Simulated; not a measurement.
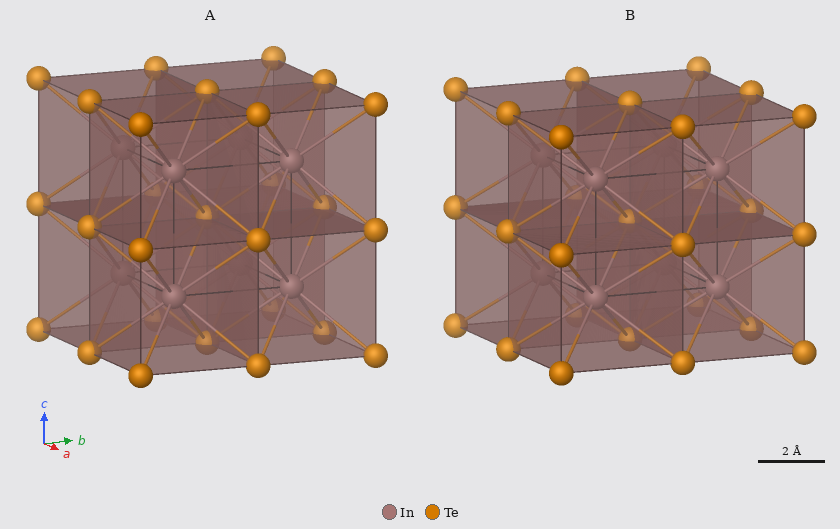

Two geometries of solid InTe (set up in Pm-3m): one is the relaxed structure, the other was perturbed away from it. A polyhedral model of the cell of the calculation, seen slightly off an axis.

Computed with DFT PBE, scalar-relativistic, plane waves, PAW. Settings: plane-wave cutoff 420 eV; k-point mesh 12 × 12 × 12; occupations gaussian; smearing width 0.1 eV; no spin polarisation.

### Which one is perturbed?

Structure B is the perturbed one. Uniaxial strain along c, −6.0 %, is applied. The a and b axes and the atoms are relaxed. The energy changes by less than 1 meV per atom. Cell: a = b 3.883 → 4.015 Å (+3.4 %), c 3.883 → 3.650 Å (−6.0 %). Volume +0.5 %. The atoms keep their places relative to the cell (all moves are under 0.005 Å). Near-neighbour distances before and after: In–Te 3.363 → 3.375 Å. The space group (tolerance 0.01 Å) goes from Pm-3m (No. 221) to P4/mmm (No. 123).

Wall times with 2 atoms in the input, where recorded: PBE single point, 5.6 s; PBE cell relaxation, 51 s. They ran on one thread (processor not recorded). The times give a sense of scale, and aren't a controlled comparison. The program was a development build.
